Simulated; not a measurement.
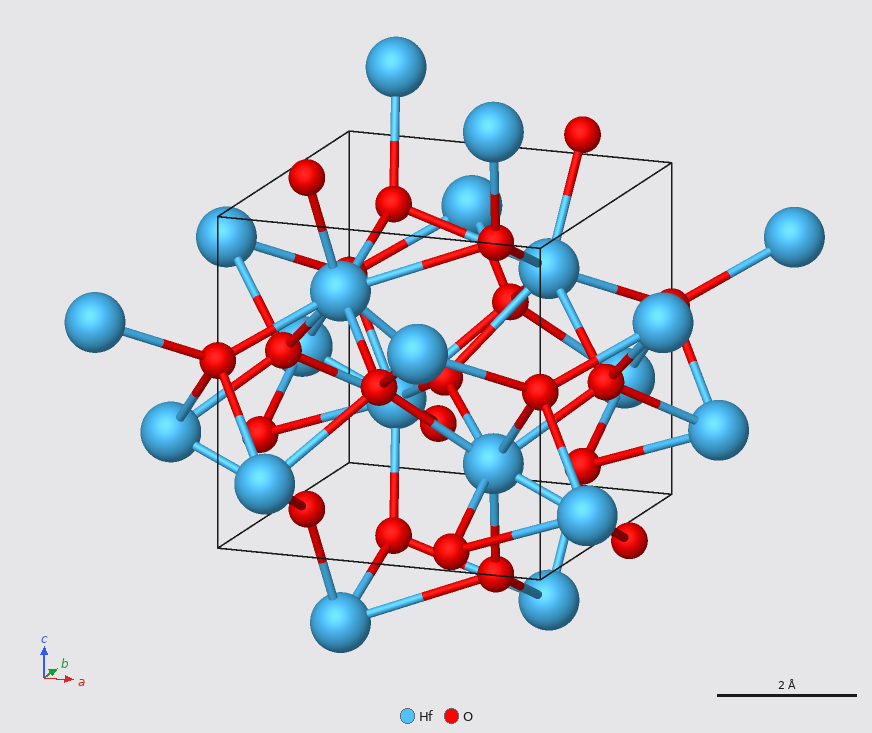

Shown here is a ball-and-stick view of the crystal, taken slightly off an axis. Lines trace the edges of the conventional unit cell. The first bonded neighbours in the surrounding cells are also shown.

HfO2, space group P2_12_12 (No. 18), a = 5.007 Å, b = 5.251 Å, c = 4.959 Å, α = 90.00°, β = 90.00°, γ = 90.00°. Its origin is a structure listed in the Materials Project. Earlier steps of the study, as a rule a relaxation of our own, may have changed the cell and positions, so they can lie some per cent off the listed ones. It was run through an electronic-structure code as a DFT input.

This one geometry was computed with an electronic-structure code (DFT, plane waves, PAW) at five levels of theory: r2SCAN, PBE0, PBE, PBE with spin-orbit coupling and HSE06. It was relaxed beforehand with r2SCAN.

**Which level gives the highest pressure at this volume, and what does that say about its equilibrium volume?**

Highest: PBE (6.0 GPa) and PBE with spin-orbit coupling (5.7 GPa), which points to the largest equilibrium volume. Lowest, with the smallest volume: r2SCAN (0.0 GPa), PBE0 (0.0 GPa) and HSE06 (-0.1 GPa). Levels within 0.5 GPa of each other can't be told apart.

**How does the band gap change with the level of theory?**

PBE with spin-orbit coupling: a gap of 4.16 eV, indirect; PBE: a gap of 4.16 eV, indirect; r2SCAN: a gap of 4.73 eV, direct; HSE06: a gap of 5.77 eV, indirect; PBE0: a gap of 6.51 eV, indirect.

**Collect the results in a table.**

| level | cutoff (eV) | k-mesh of the run's cell | gap (eV) | pressure (GPa) |
| --- | --- | --- | --- | --- |
| r2SCAN | 500 | 6×6×6 | 4.73 | 0.0 |
| PBE0 | 420 | 4×4×4 | 6.51 | 0.0 |
| PBE | 420 | 6×6×6 | 4.16 | 6.0 |
| PBE with spin-orbit coupling | 420 | 6×6×6 | 4.16 | 5.7 |
| HSE06 | 420 | 4×4×4 | 5.77 | -0.1 |

Gaps are taken on the k-mesh, the band path or extra points of each run.

Timing: 5 timed runs behind this (inputs of 12 atoms) took 18 s to 1.9 min of wall time each (median 31 s), on one NVIDIA H100 GPU, with 2 threads of AMD EPYC 7R13 (Zen 3). Of these: r2SCAN single point, 18 s; PBE band structure, 18 s; PBE0 single point, 99 s; HSE06 single point, 1.9 min. The times give a sense of scale, and aren't a controlled comparison. The hosts were shared, so the times are rough. The program was a development build.
